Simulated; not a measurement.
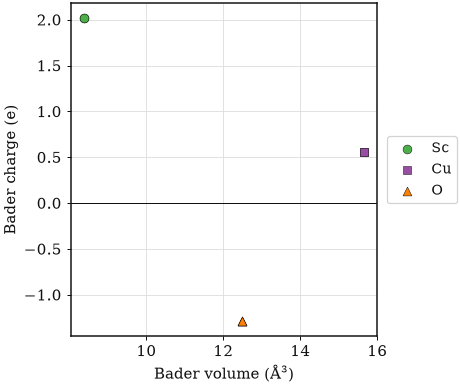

Bader charges of the atoms (positive: electrons lost), against the volumes of their basins.

The material is ScCuO2, space group R-3m (No. 166), 8 atoms in the cell, a database entry, rescaled.

Computed with an electronic-structure code: DFT with PBE, PAW plane waves, Ueff = 1.28 eV on Cu d, no spin polarisation, 4×6×8 k mesh, cold smearing of 0.14 eV.

Question: What are the charges by element?

Answer: The Bader charges are Sc +2.01 e, Cu +0.55 e and O −1.28 e. Summed over the cell, Sc gives up most (4.0 e) and O takes most (5.1 e).

Question: Which atoms take the most room?

Answer: Cu has the largest basins, 15.6 Å³ on average, and Sc the smallest, 8.4 Å³.

The atoms aren't at rest in this cell (largest force 1.1 eV/Å), so the relaxed material can differ. The cell is at 10 GPa in this functional.

The run behind this (8 atoms in its input) took 70 s on one thread (processor not recorded). The program was a development build.
